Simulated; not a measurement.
# MgTl: 5 runs along one coordinate

System: MgTl (Cmmm, 2 atoms in the cell).
Method: DFT PBEsol, scalar-relativistic, plane waves, PAW, no spin polarisation.

The 5 runs differ only in the geometry, by a strain of the cell at fixed fractional positions. Against run 3, the strain is εxx = −0.02 η, εxy = η and εyy = −0.02 η. The structure derives from an entry of the Crystallography Open Database.

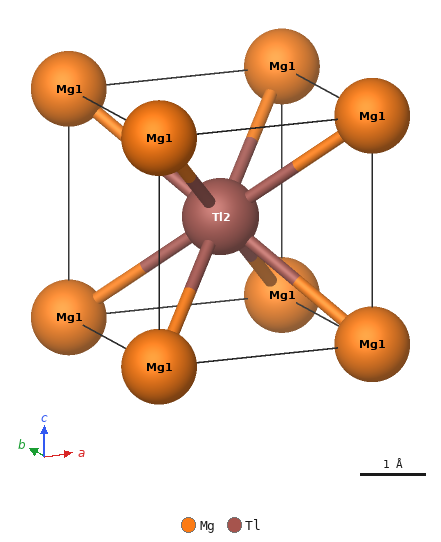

Figure 1. The structure of run 3 (ball-and-stick view of the cell of the calculation, seen slightly off an axis; atoms are numbered from 1 in the order of the input).

## Input of run 3
```yaml
crystal:
  lattice:
    - [3.635, 0.06815625, 0.0]
    - [0.06815625, 3.635, 0.0]
    - [0.0, 0.0, 3.635]
  atoms:
    - { symbol: Mg, position: [0.0, 0.0, 0.0] }
    - { symbol: Tl, position: [0.5, 0.5, 0.5] }
basis:
  ecutwfc: 420
kpoints:
  mp_grid: { grid: [14, 14, 14] }
hamiltonian:
  xc: pbesol
scf:
  occupations: { method: gaussian, width: 0.15 }
output:
  forces: true
  stress: true
  eigenvalues: true
```

Command:
```bash
dft run input.yaml --threads 1 --pin off --max-ram 1228MiB --backend cpu --events-out ev --progress --plain --runs-dir out
```

Run 4 differs from it as follows:
```diff
-    - [3.635, 0.06815625, 0.0]
-    - [0.06815625, 3.635, 0.0]
+    - [3.635, 0.20446875, 0.0]
+    - [0.20446875, 3.635, 0.0]
```

## Results, with one run withheld

```tsv
run	strain parameter η (%)	free energy per atom, from the lowest run given (meV)	pressure (GPa)
1	−9.3783	15.25	0.16
2	−5.6270	2.46	−0.42
3	0.0000	0.00	−0.57
4	3.7513	?	?
5	4.6866	10.96	−0.01
```

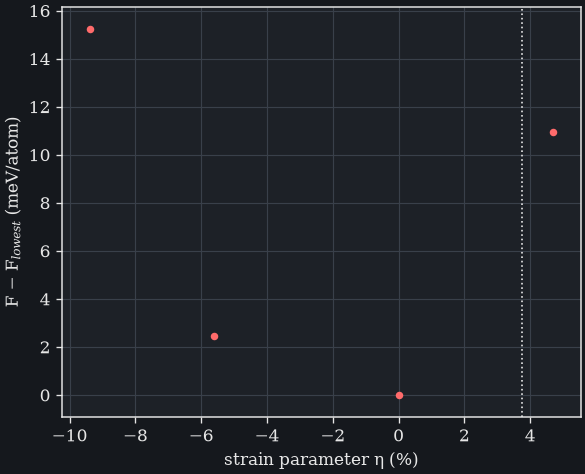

Figure 2. Free energy per atom of the runs given; the dotted line marks run 4.

Estimate the energy of run 4 from the others.

A quadratic polynomial in the coordinate, fitted to the 4 runs given, misses them by at most 0.36 meV per atom. With x = η + 2.5797, it reads F = −1.1552 − 0.42114 x + 0.28958 x² (meV per atom). At run 4 it gives 7.79 meV per atom, and the run itself gives 7.44. The fit has its minimum at η = −1.8525 %.

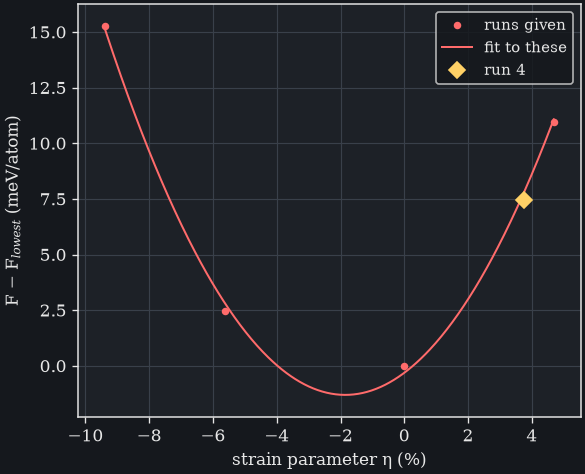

Figure 3. The fit and the withheld run.

## Output, shortened to warnings, some set-up lines, iterations and results (run 4)
```
Basis set: ecut = 420 eV, 921 PW (Γ), exchange–correlation on 50×50×50 points (8 copies of the dense FFT grid, shifted against one another)
Symmetry: 8 space group operations
k-points: 456 of 2744
Initial density: superposition of atomic densities (neutral atoms: chi_scale 0, normalization atom), corrected by the library's trained network
[...]
SCF iter   1: F=—  HF=-13207.887997 eV  |F-HF|=—  |Δ(HF+E_count)|=         —  Δρ=3.36e-3  dr2=7.76e-3  ethr=1.77e-3  ⟨swp⟩=5.1  Hψ=35161  notcnv=0
SCF iter   2: F=—  HF=-13207.884808 eV  |F-HF|=—  |Δ(HF+E_count)|=   3.19e-3  Δρ=1.83e-3  dr2=3.08e-3  ethr=3.37e-5  ⟨swp⟩=1.4  Hψ=11462  notcnv=0
SCF iter   3: F=—  HF=-13207.883474 eV  |F-HF|=—  |Δ(HF+E_count)|=   1.33e-3  Δρ=2.70e-4  dr2=3.07e-5  ethr=1.34e-5  ⟨swp⟩=2.4  Hψ=9927  notcnv=0
SCF iter   4: F=—  HF=-13207.883456 eV  |F-HF|=—  |Δ(HF+E_count)|=   1.78e-5  Δρ=6.98e-5  dr2=2.03e-6  ethr=1.33e-7  ⟨swp⟩=2.0  Hψ=12268  notcnv=0
SCF iter   5: F=—  HF=-13207.883455 eV  |F-HF|=—  |Δ(HF+E_count)|=   7.80e-7  Δρ=1.97e-5  dr2=3.05e-7  ethr=8.85e-9  ⟨swp⟩=2.0  Hψ=11948  notcnv=0
SCF iter   6: F=-13207.883455 eV  HF=-13207.883455 eV  |F-HF|=4.83e-9  |Δ(HF+E_count)|=   8.82e-8  Δρ=2.84e-6  dr2=1.61e-9  ethr=4.35e-10  ⟨swp⟩=6.4  Hψ=31620  notcnv=0
SCF 1 converged in 6 iterations: F = -13207.883455 eV  dr2 = 1.61e-9
SCF converged after 6 iterations
Free energy (F): -13207.883455 eV
Harris-Foulkes:  -13207.883455 eV  (|F-HF|=4.83e-9)
Internal energy: -13207.874963 eV  (E = F + TS)
E sigma→0 (E₀):  -13207.879209 eV
Entropy (-TS):   -0.008492 eV (-4.246 meV/atom)
Fermi energy:    9.217000 eV
--- Per-component energies (eV) ---
  E_band       = -335.250656
  E_kinetic    = 409.774962
  E_local      = -2424.216223  (includes V_loc(G=0)·N_el)
  E_nonlocal   = 414.868264
  E_hartree    = 872.992546
  E_xc         = -257.591746
  E_vxc        = -179.725220  (∫ρ·V_xc dr)
  E_paw        = -10299.448031  (= ΣΔE_a)
  E_vpaw       = -301.936406  (= ΣTr[D̂ρ^β])
  E_aug_tail   = 0.000031  (compensation charges beyond the density's cutoff)
  E_ewald      = -1924.351894
  E_core_change = 0.097127  (= ΣΔE_core)
  E_smearing   = -0.008492  (= −TS)
  E_closure    = -0.000000  (closes the sum)
  Σ components = -13207.883455   (vs F -13207.883455, Δ=0.00e0)
--- Forces (eV/Å), atoms counted from 1 ---
  atom   1  Mg     0.00000000    -0.00000000     0.00000000
  atom   2  Tl     0.00000000     0.00000000     0.00000000
  max |Σ_I F_I| component: 1.26e-29 eV/Å
--- Stress (GPa, compression-positive) ---
       -0.106024      -1.133715       0.000000
       -1.133715      -0.106024       0.000000
        0.000000       0.000000      -0.284736
  P = ⅓ Tr σ = -0.1656 GPa (-1.656 kbar)
```

Notes: Spin–orbit coupling is left out, which matters for Tl.

Timing: 5 timed runs behind this (PBEsol single point; inputs of 2 atoms) took 19 to 20 s of wall time each (median 19 s), on one thread (processor not recorded). The program was a development build.
